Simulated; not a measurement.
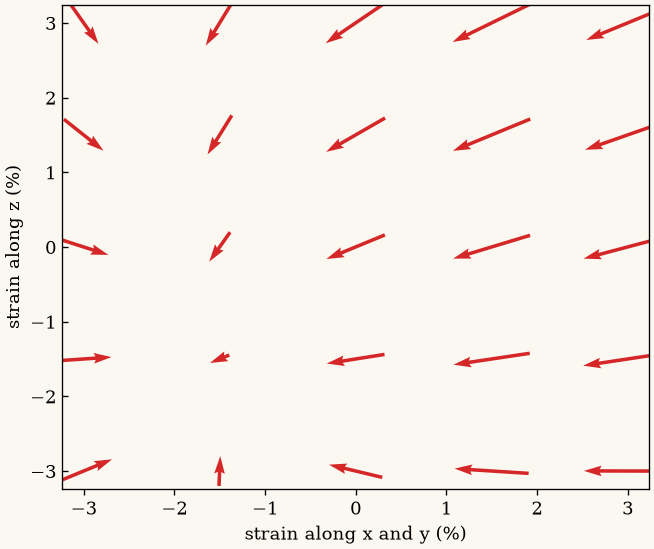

KCaF₃ (Pm-3m, No. 221; 5 atoms in the cell). The cell is strained homogeneously, by one strain along x and y and another along z, with fractional coordinates fixed (x, y and z along the cube axes). First axis: strain along x and y. Second axis: strain along z. The scan uses a 5 × 5 grid. The reference cell is the one listed in the database, not relaxed at this level. Method: DFT PBEsol, scalar-relativistic, plane waves, PAW. Settings: cutoff 420 eV, k-mesh 6×6×6, gaussian smearing 0.05 eV, no spin polarisation.

Drawn: arrows along the force (downhill), their lengths compressed.

Question: The arrows alone are given. Where is the energy lowest?

Answer: The arrows converge at about strain along x and y = −1.7 %, strain along z = −1.7 % (read from the interpolated surface).

The energy map of the same scan:

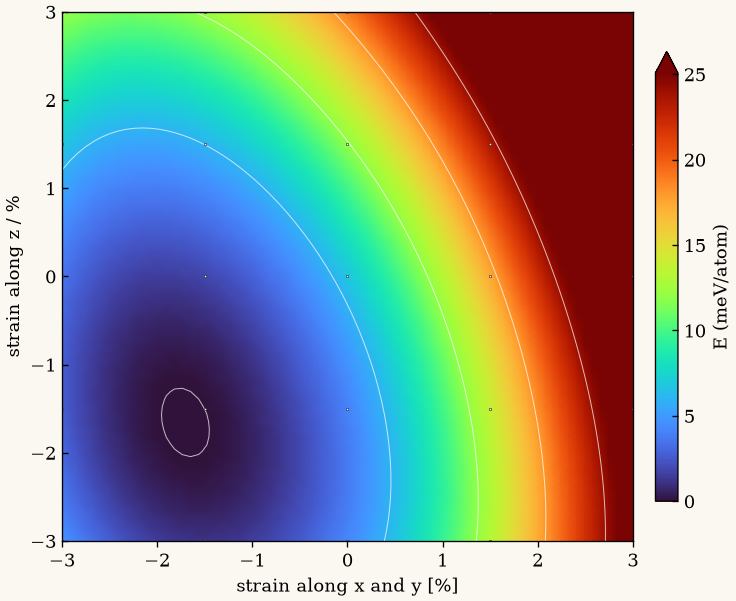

Energies are in meV/atom, from the lowest grid point; between grid points the surface is interpolated.
